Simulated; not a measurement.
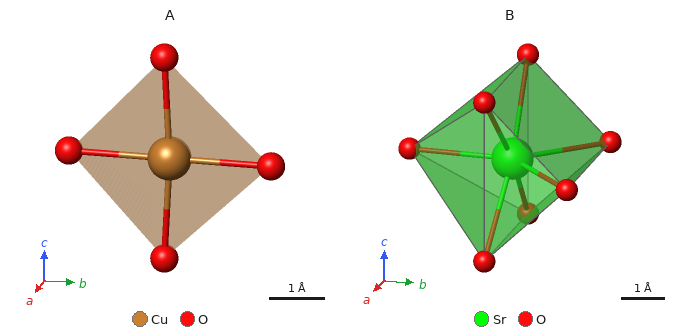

Coordination polyhedra in SrCuO₂ (Cmcm). The shape measure S (0 to 100) is the computed least-squares distance from an ideal polyhedron; S = 0 means ideal. The structure is a calculation's input; it may be strained or unrelaxed.

> Which coordination does each panel show?

A. CuO4: a slightly distorted square plane (coordination number 4, S = 0.11; next best see-saw, S = 18.7); mean bond 1.93 Å.
B. SrO7: a clearly distorted capped trigonal prism (coordination number 7, S = 1.39; next best capped octahedron, S = 2.5); mean bond 2.61 Å.

The run behind this (8 atoms in its input) took 19 s of wall time on 2 threads of Intel Xeon Platinum 8488C (Sapphire Rapids), with a peak memory of 0.68 GiB. The host was shared, and the program was a development build.
